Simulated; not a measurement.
A series of calculations on Si$_{47}$Ru

Part 1: Relaxation

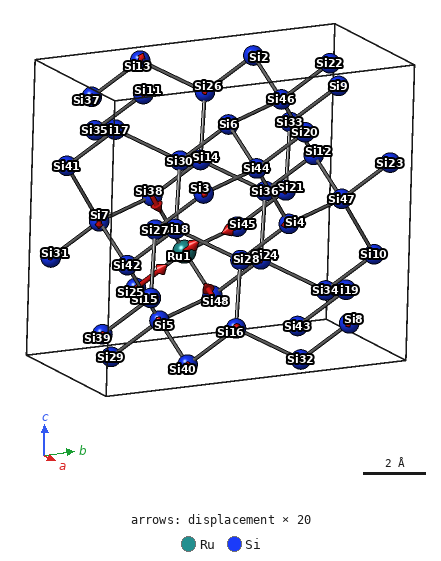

This is a relaxation of a defect cell of composition Si$_{47}$Ru. The starting structure is drawn; red arrows show the displacements, 20 times their true length.

A ball-and-stick model of the cell of the calculation, seen slightly off an axis.

Case: Ru on a Si site (f), charge +0, atoms relaxed at the host's cell.

Method: DFT PBE, scalar-relativistic, plane waves, PAW. (plane-wave cutoff 420 eV; k-point mesh 2 × 2 × 2; occupations gaussian; smearing width 0.02 eV; mesh shifted by (0.5, 0.5, 0.5); collinear spin; atoms relaxed in a fixed cell; force threshold 0.025 eV/Å; at most 45 steps)

Question: Describe the change and its energy.

Answer: The atom that moves furthest is Si25 (0.079 Å along [1 1 1]). Largest moves by element: Si 0.079 Å, Ru 0.038 Å. The cell doesn't change. Some distances before and after: Ru1–Si38 2.363 → 2.315 Å, Ru1–Si25 2.381 → 2.341 Å, Si13–Si25 2.363 → 2.379 Å, Si13–Si37 2.381 → 2.387 Å. The energy falls by 62.1 meV per cell of the calculation in 2 accepted moves (3 points after the start). The largest force component goes from 0.57 to 0.016 eV/Å. 1 step only repeated the SCF at the same geometry. The program noted that the starting moments weren't kept. Cost: 2.5 min on 4 threads of Arm Neoverse V1, with other jobs on the host, peak memory 2.9 GiB.

Part 2: Relaxation

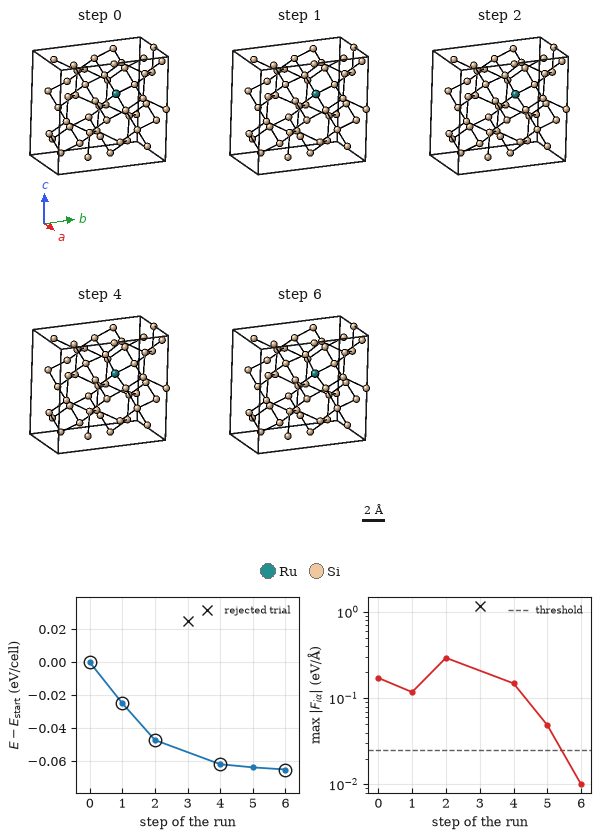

Frames of a relaxation of a defect cell of composition Si₄₇Ru (cell charge −1), marked on the history of the run. Style: ball-and-stick. Shown: the cell of the calculation (origin shifted), slightly off an axis.

Case: Ru on a Si site (f), charge -1, atoms relaxed at the host's cell.

Theory: DFT PBE, scalar-relativistic, plane waves, PAW. (plane-wave cutoff 420 eV; k-point mesh 2 × 2 × 2; occupations gaussian; smearing width 0.02 eV; mesh shifted by (0.5, 0.5, 0.5); collinear spin; atoms relaxed in a fixed cell; force threshold 0.025 eV/Å; at most 45 steps)

Question: What happens along the run?

Answer: The atom that moves furthest is a Si atom (0.15 Å along [−1 −1 −1]). By element the largest moves are Si 0.15 Å, Ru 0.15 Å. The lattice vectors keep their values. Some distances before and after: Si–Si 2.379 → 2.349 Å, Ru–Si 2.315 → 2.294 Å, Si–Si 2.387 → 2.373 Å, Si–Si 2.375 → 2.388 Å. Bond angles that change, for instance: Ru–Si–Si 109.7° → 117.4°, Si–Ru–Si 110.0° → 104.5°, Si–Ru–Si 108.9° → 114.1°. The energy falls by 65.0 meV per cell of the calculation in 5 accepted moves (6 points after the start). The largest force component goes from 0.17 to 0.01 eV/Å. The line search rejected the trial step at point 3 of the run, counted from 0. From step 0 to 1: the Ru atom moves most (0.03 Å), energy −24.9 meV per cell of the calculation. From step 1 to 2: the Ru atom moves most (0.07 Å), energy −22.3 meV per cell of the calculation. From step 2 to 4: a Si atom moves most (0.09 Å), energy −14.6 meV per cell of the calculation. From step 4 to 6: energy −3.2 meV per cell of the calculation.

```tsv
step	E − E(0), meV/atom	largest force component, eV/Å	note
0	0.00	0.1721	
1	-0.52	0.1179	
2	-0.98	0.2944	
3	0.53	1.1853	rejected
4	-1.29	0.1490	
5	-1.33	0.0488	
6	-1.35	0.0100
```

Limits of the set-up: the cell is charged, on a uniform background, and energies carry no finite-size correction.

Part 3: Defect

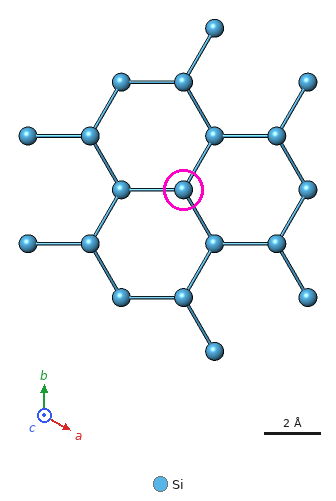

Perfect Si. The picture is a ball-and-stick view of the atoms within 6.0 Å of one point, in a slice 3.4 Å thick across the line of sight, seen along the c axis.

These are results of DFT PBE, scalar-relativistic, plane waves, PAW, not measurements. (plane-wave cutoff 420 eV; k-point mesh 2 × 2 × 2; occupations gaussian; smearing width 0.02 eV; mesh shifted by (0.5, 0.5, 0.5); collinear spin) The cell is small and the k-mesh coarse, so the numbers are rough. A uniform background neutralises the charged cell. The axes drawn are those of the host's conventional cell.

A silicon atom is replaced by ruthenium at the ringed place, in charge state −1. The supercell has 48 sites, and the atoms are relaxed at the host's cell.

### How do the neighbours respond?

In the host the Si atom has 4 Si at 2.36 to 2.38 Å; the Ru atom ends with 4 Si at 2.29 to 2.35 Å. Of the host's atoms, a silicon atom moves furthest from its site, by 0.13 Å. The Ru atom itself moves about 0.11 Å from where it was put, the exact value depending on how a shift of the host is counted.

The relaxed defect, seen from the same direction:

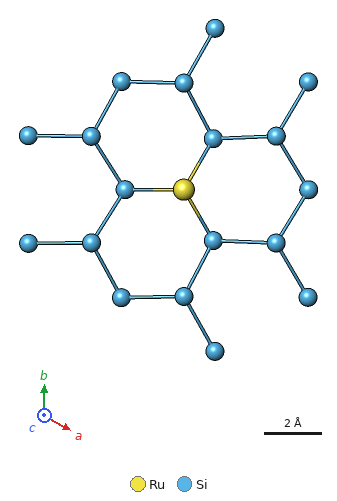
